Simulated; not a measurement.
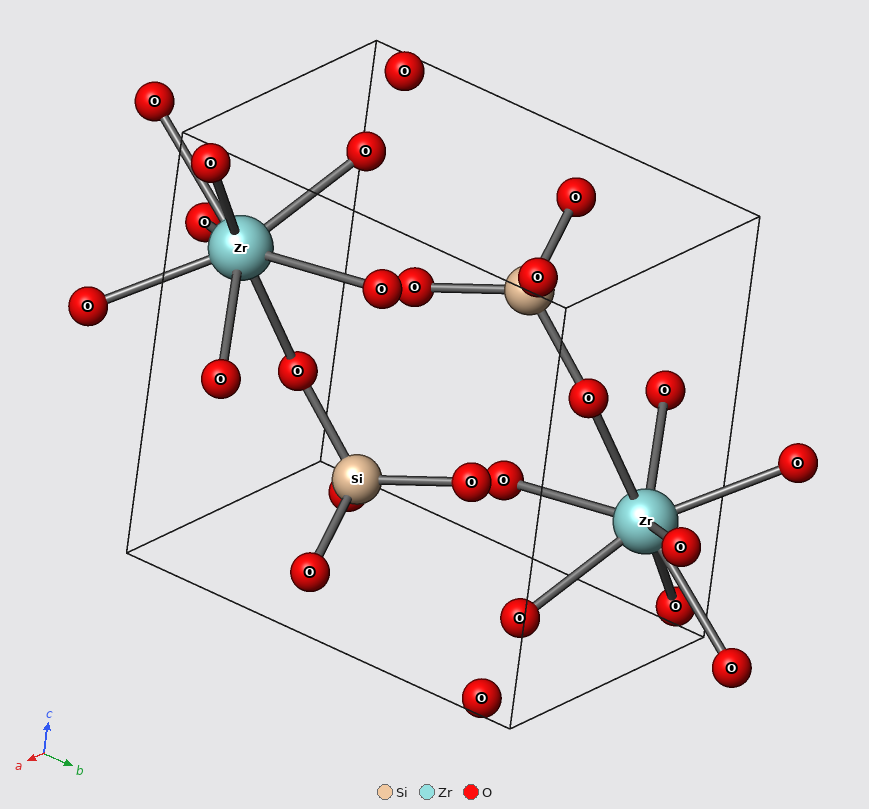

View slightly off an axis, drawn as a ball-and-stick model. Atoms at the boundary of the simulation cell (the box) are drawn once for each face, edge or corner they touch. Some atoms of the next cells are drawn as well.

```yaml
crystal:
  lattice:
    - [-3.36419, 3.36419, 3.03641]
    - [3.36419, -3.36419, 3.03641]
    - [3.36419, 3.36419, -3.03641]
  atoms:
    - { symbol: Si, position: [0.37500, 0.62500, 0.75000] }
    - { symbol: Si, position: [0.62500, 0.37500, 0.25000] }
    - { symbol: Zr, position: [0.87500, 0.12500, 0.75000] }
    - { symbol: Zr, position: [0.12500, 0.87500, 0.25000] }
    - { symbol: O, position: [0.26270, 0.19640, 0.06630] }
    - { symbol: O, position: [0.19640, 0.63010, 0.93370] }
    - { symbol: O, position: [0.63010, 0.19640, 0.43370] }
    - { symbol: O, position: [0.19640, 0.26270, 0.56630] }
    - { symbol: O, position: [0.73730, 0.80360, 0.93370] }
    - { symbol: O, position: [0.80360, 0.73730, 0.43370] }
    - { symbol: O, position: [0.36990, 0.80360, 0.56630] }
    - { symbol: O, position: [0.80360, 0.36990, 0.06630] }
```

The calculation used an electronic-structure code, DFT, PAW plane waves, PBEsol, with wavefunction cutoff 420 eV, the zone sampled with 6×6×6 points, Fermi-Dirac smearing of 0.15 eV, no spin polarisation.

Q: What net charge does each kind of atom have (Bader)?

A: Zr +2.66 e; Si +3.23 e; O -1.47 e.

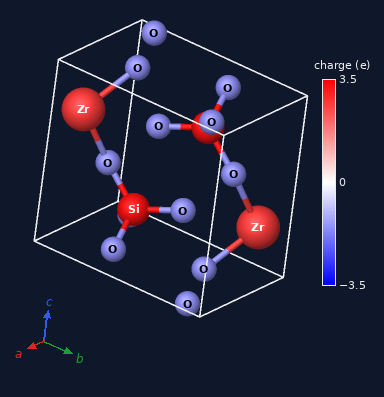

The atoms coloured by those charges.

Origin: a structure as deposited in the Crystallography Open Database, scaled to 104.3 % of the listed volume; unrelaxed. It went into a calculation with the program.

At this level of theory the cell isn't at rest (stretched, at -10 GPa), so its distances can differ from those at equilibrium, the more so the softer the solid.

The run behind this (12 atoms in its input) took 2.7 min (wall time) on one thread (processor not recorded). The program was a development build.
